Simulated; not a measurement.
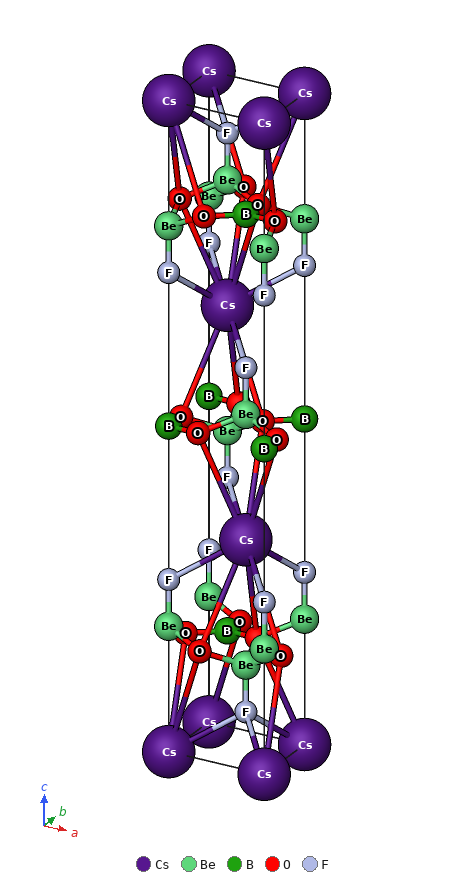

Structure drawing (ball-and-stick), viewed slightly off an axis. The frame is the conventional unit cell; atoms at its boundary are shown with their periodic copies.

The composition is CsBe2BO3F2.

Which atoms are bonded to Be?

Answer. Three O and one F in a distorted tetrahedral arrangement.

How many neighbours does F have, and of what kind?

Answer. Each F has three Cs and one Be in a distorted tetrahedral arrangement.

How far does the bonding extend?

Answer. With all bonds counted the structure is a three-dimensional framework. Leaving out the bonds to Cs, what remains is Be2BO3F2 layers parallel to (001).

Starting structure: a measured structure from the Crystallography Open Database. Earlier steps of the study may have refined or changed the cell and positions. An electronic-structure calculation with the program was run on it.

Timing: the HSE06 single point behind this (9 atoms in its input) took 73 s on one NVIDIA H100 GPU, with 2 threads of AMD EPYC 7R13 (Zen 3). The host was shared with other jobs. The program was a development build.
